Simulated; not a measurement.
BeS (space group F-43m, No. 216). Coordinates: a calculation's input that goes back to an entry of the Crystallography Open Database (an earlier step may have relaxed or displaced it).

```
Be S
1.0
     4.86861    0.00000    0.00000
     0.00000    4.86861    0.00000
     0.00000    0.00000    4.86861
Be S
4 4
Direct
  0.00000 0.00000 0.00000
  0.00000 0.50000 0.50000
  0.50000 0.00000 0.50000
  0.50000 0.50000 0.00000
  0.25000 0.25000 0.75000
  0.25000 0.75000 0.25000
  0.75000 0.25000 0.25000
  0.75000 0.75000 0.75000
```

Describe the stacking along [111], naming the columns A, B, C as they first turn up.

Be(A) – S(B) – Be(B) – S(C) – Be(C) – S(A) (six layers in 8.43 Å).

S layers alone: BCA, the cubic close-packed type.

Be: three tetrahedral sites (per hexagonal cell).

Polytype symbol 3C, the symbol of a tetrahedral polytype (number of double layers in the repeat and lattice).

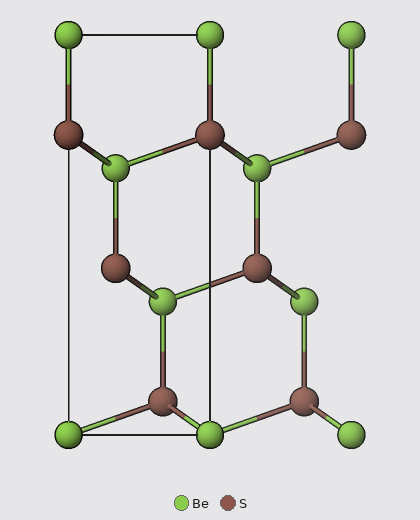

The picture looks along a close-packed row of the hexagonal mesh; [111] points upwards. Every atom sits on one of the three columns of the mesh; call them A, B, C in the order in which they first turn up. The box is the hexagonal cell of the face-centred cubic lattice. The sequence starts with the first layer at or above the cell's origin.

The calculation behind this (2 atoms in its input) took 1 s on 2 threads of Intel Xeon 6975P-C (Granite Rapids), with a peak memory of 0.29 GiB. Command: `dft run input.yaml --threads 2 --pin off --max-ram 3686MiB --backend cpu --events-out ev --progress --plain --runs-dir out`. The host was shared with other jobs. The program was a development build.
